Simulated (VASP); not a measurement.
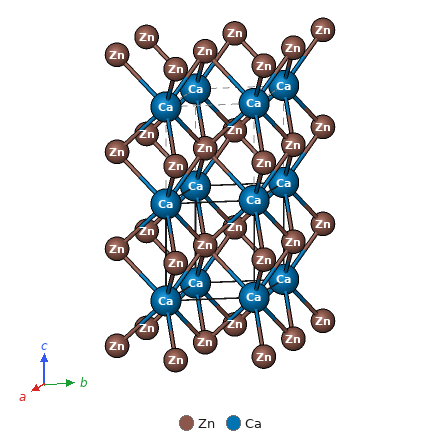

System CaZn (space group P-6m2, No. 187); source of the atomic positions: a cell listed in the Materials Project, as set up for an electronic-structure calculation.

Bonds are taken as Ca–Zn below 3.5 Å; no other contact counts. Simplification: prune 0- and 1-connected atoms, fold 2-connected ones into links.

Question: What kind of net remains, and which atoms are its nodes?

Answer: A uninodal 6-connected, three-periodic net: Zn and Ca are 6-connected nodes.

Question: Name the underlying net.

Answer: It is the acs net, known from WC.

Question: Is the net interpenetrated?

Answer: It is a single net, without interpenetration.

Question: Give the first six terms of the coordination sequence (nodes one, two, three … edges away).

Answer: Zn and Ca: 6, 20, 42, 74, 114, 164.

The simplified net, drawn on the atoms' positions. Nodes are coloured by element. Short stubs are edges that leave the cut-out.

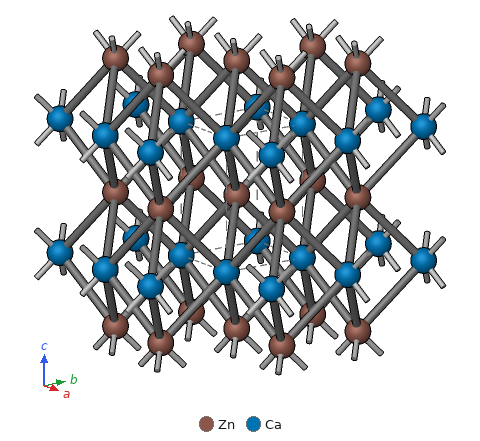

Time and hardware: the PBE single point behind this (2 atoms in its input) needed 24 s on one MPI rank of Intel Xeon Platinum 8488C (Sapphire Rapids). The command was `mpirun -np 1 vasp_std > vasp.out`. The host was shared with other jobs.
